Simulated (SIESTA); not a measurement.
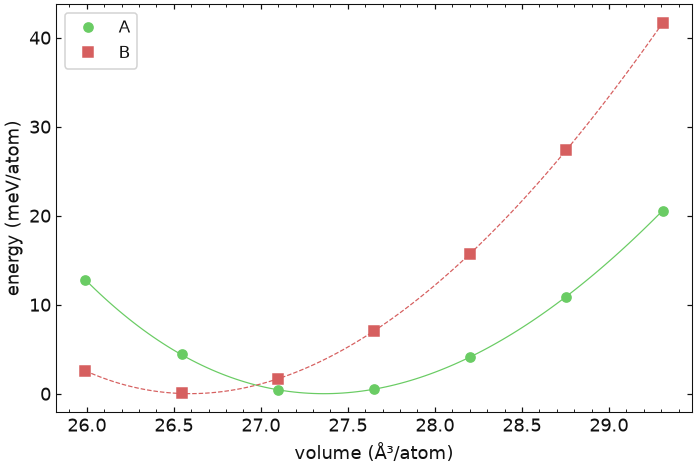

The figure compares two calculations of the energy against volume, each curve from its own zero. The first is for Sn, space group I4_1/amd (No. 141).

The cell holds 2 atoms.

Computed with SIESTA 5.4.2: DFT in numerical atomic orbitals with pseudopotentials, no spin polarisation; energies at scaled volumes of the given cell, shape and fractions fixed, counted from the fit's minimum, third-order Birch-Murnaghan fit. Level: LDA.

```tsv
setting	value
k mesh	9×9×9
occupations	Fermi–Dirac
smearing width	0.05 eV
potentials	PseudoDojo 0.4 standard, converted to PSML, two zetas on semicore shells
program settings	basis DZP, mesh cutoff 500 Ry
```

In the second, the level changes from LDA to PBEsol.

### Which of A and B is the second calculation, and what did the change do?

A. The equilibrium volume rises from 26.59 to 27.36 Å³/atom (+2.9 %) and the bulk modulus falls from 57.8 to 54.2 GPa (−6.2 %).

For both, limits of the calculation: mulliken charges mean little with such far-reaching orbitals; the atomic fractions, and in a volume scan the shape, are frozen while scaling, which makes layered, chain and framework solids too stiff.

V0 and the bulk modulus come from third-order Birch–Murnaghan fits.

Wall time of the runs with 2 atoms in the input: LDA single point (7 runs), 75 to 91 s each; PBEsol single point (7 runs), 1.8 to 2.2 min each; LDA equation of state, 9.7 min; PBEsol equation of state, 14 min. They ran on one thread of Arm Neoverse V1 or Intel Xeon Platinum 8259CL (Skylake/Cascade Lake). The times give a sense of scale, and aren't a controlled comparison. The hosts were shared, so the times are rough.
